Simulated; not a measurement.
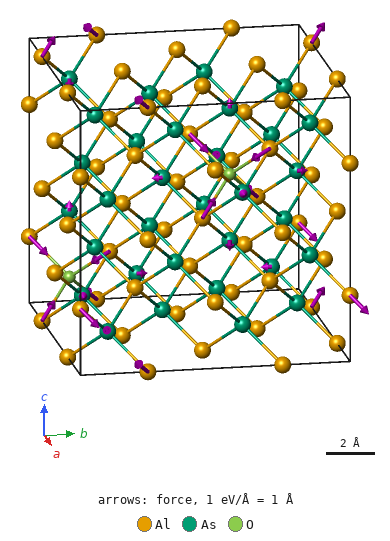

Starting geometry of a defect cell of composition Al16As16O with the computed forces as purple arrows. The picture is a ball-and-stick view of the conventional cell (2 times the calculation's cell) (origin shifted), seen slightly off an axis. Lengths and directions refer to the drawn axes.

Case: O interstitial, charge +0, atoms relaxed at the host's cell.

Theory: DFT PBE, scalar-relativistic, plane waves, PAW. Set-up: plane-wave cutoff 420 eV; k-point mesh 2 × 2 × 2; occupations gaussian; smearing width 0.01 eV; mesh shifted by (0.5, 0.5, 0.5); no spin polarisation; atoms relaxed in a fixed cell; force threshold 0.025 eV/Å; at most 45 steps.

Question: What follows when this structure is relaxed?

Answer: It isn't relaxed: the largest force vector, on Al atoms, is 1.18 eV/Å. The atoms end up moving mostly along the starting forces (cosine between the two patterns 0.88). The energy falls by 2.179 eV per cell of the calculation in 5 accepted moves (6 points after the start). The largest force component goes from 0.68 to 0.017 eV/Å. 1 step only repeated the SCF at the same geometry. The largest moves, 0.52 Å, are those of Al atoms. By element the largest moves are Al 0.52 Å, As 0.17 Å. O stays in place. The cell stays as it was. Some distances before and after: Al–O 2.480 → 1.964 Å, Al–As 2.480 → 2.861 Å, Al–As 2.480 → 2.459 Å, Al–As 2.480 → 2.486 Å. Among the angles between lasting bonds that change: Al–As–Al 109.5° → 80.3°, As–Al–As 109.5° → 94.9°, As–Al–As 109.5° → 119.3°.

Time and hardware: a run of the PBE relaxation behind this (33 atoms in its input) took 48 s on 4 threads of Intel Xeon Platinum 8488C (Sapphire Rapids), with a peak memory of 1.7 GiB. Command: `dft run input.yaml --threads 4 --pin off --max-ram 6144MiB --backend cpu --events-out ev --progress --plain --runs-dir out`. The machine was shared, and the program was a development build.
